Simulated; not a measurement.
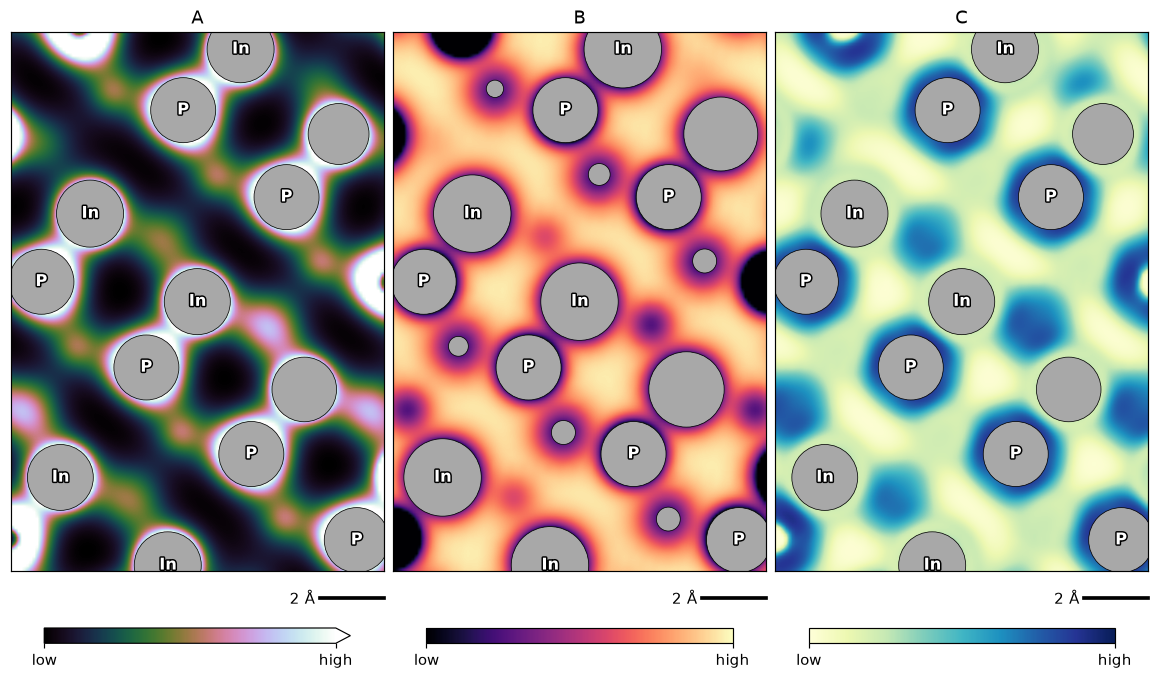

In$_{24}$P$_{24}$C (cell with a defect): 3 fields on the (11̄0) plane of the calculation cell, with unlabelled colour scales. Grey discs cover the atomic cores.

The calculation used DFT PBE, scalar-relativistic, plane waves, PAW.

### Match the panels to the quantities (electron localisation function, electrostatic potential energy of an electron and valence pseudo-density).

Panel A: valence pseudo-density. Panel B: electrostatic potential energy of an electron (low next to the atoms, rising into the space between them). Panel C: electron localisation function. From the grid: In–P (2.58 Å): ρ at the midpoint is about 0.42 e/Å³; the ELF peaks at about 0.90 in the valence shell of P, 0.9 Å from its nucleus, and is about 0.55 at the midpoint. In–P (2.60 Å): the density is about 0.41 e/Å³ at the midpoint; the ELF peaks at about 0.90 in the valence shell of P, 0.8 Å from its nucleus, and is about 0.55 at the midpoint.
